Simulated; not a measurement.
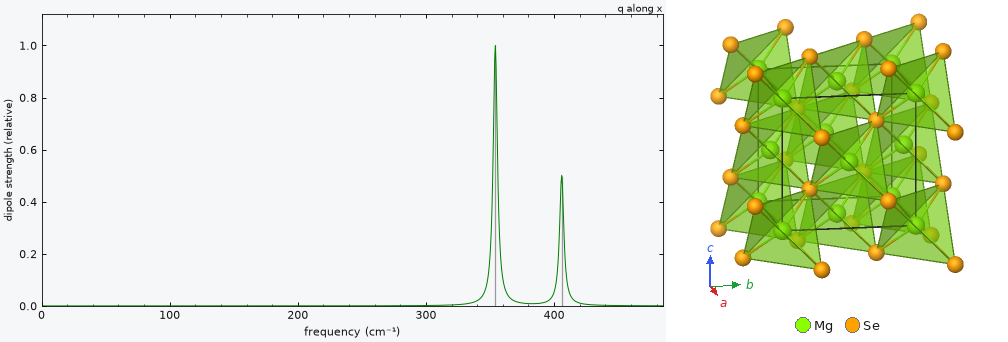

Method: optical phonons of an insulator on the approach to the zone centre along x, y and z with the field of polar modes, imaginary frequencies are negative; plane waves with PAW datasets. Level: LDA, no spin polarisation.

| setting | value |
| --- | --- |
| wave cutoff | 420 eV |
| k mesh | 8×8×8 |
| occupations | fixed |
| pressure | 12 GPa |

Starting cell:
```yaml
crystal:
  lattice:
    - [0.00000, 2.77638, 2.77638]
    - [2.77638, 0.00000, 2.77638]
    - [2.77638, 2.77638, 0.00000]
  atoms:
    - { symbol: Mg, position: [0.00000, 0.00000, 0.00000] }
    - { symbol: Se, position: [0.25000, 0.25000, 0.25000] }
```

Caption: Polar optical modes, transverse and longitudinal, approaching the zone centre along x for MgSe, space group F-43m (No. 216). Lines are broadened by Lorentzians of 4 cm⁻¹ full width; the spectrum is scaled to its strongest line. The conventional cell is drawn beside the plot.

The transverse (TO, twofold) lines lie at 354.1 and the longitudinal (LO) ones at 405.9 cm⁻¹, the same along x, y and z by the cubic symmetry.

Run time: the LDA phonon run behind this took 1.8 min on one thread (processor not recorded). Launch command: `dft run input.yaml --threads 1 --pin off --max-ram 1228MiB --backend cpu --events-out ev --progress --plain --runs-dir out`. The program was a development build.
